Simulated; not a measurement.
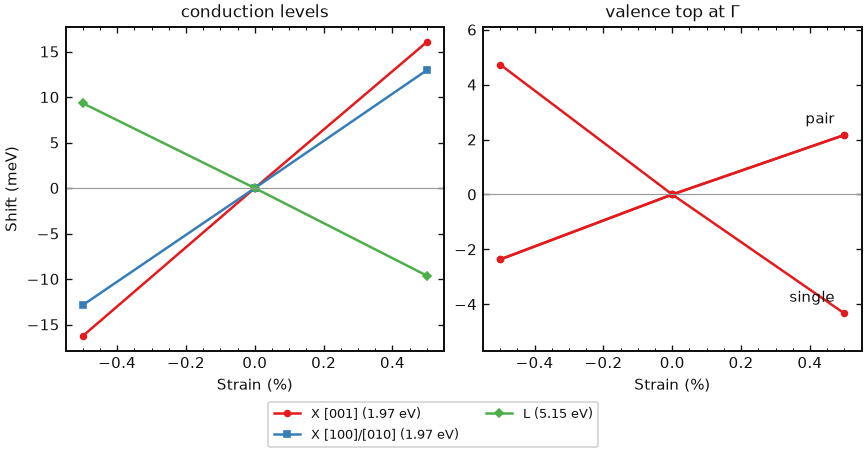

Shifts of the lowest conduction level at the points named, against the centre of the valence top at Γ (unstrained energies in the legend), and the splitting of that top about its centre. Directions are on the cubic axes. The lowest empty level at Γ is degenerate or close to the next one, and isn't followed.

System: rocksalt CaS, space group Fm-3m (No. 225), 2 atoms in the primitive cell, in a cell relaxed beforehand; cubic a = 5.564 Å. Here the cell is stretched along z by ±0.5 %, with x and y held, and the atoms are carried along without relaxing. LDA, built-in PAW set, no spin polarisation, no spin-orbit coupling, 6×6×6 k mesh, 420 eV cutoff.

> How fast does each conduction level move?

For each 1 % of strain: +32 meV at X [001], +26 meV at X [100]/[010] and −19 meV at L.

> What shear deformation potential follows for the X valleys?

For the X valleys E[001] − E[100] = Ξu (εzz − εxx), and the splitting is +6 meV for 1 %, so Ξu = 0.6 eV.

> How does the valence top split?

The threefold valence top splits at 14 meV for each 1 % of strain; under tension the single level lies below the pair. With E(single) − E(pair) = 3b (εzz − εxx), b = −0.45 eV.

The PAW data sets were made with another functional. LDA, GGA and most meta-GGA functionals understate gaps. Spin-orbit coupling, left out here, splits this threefold top even without strain.

Timing: 3 timed runs behind this (inputs of 2 atoms) took 1.2 to 1.8 s of wall time each, on one thread of Arm Neoverse V1. Launch command: `dft run input.yaml --threads 1 --pin off --max-ram 3072MiB --backend cpu --events-out ev --progress --plain --runs-dir out`. The hosts were shared, so the times are rough. The program was a development build.
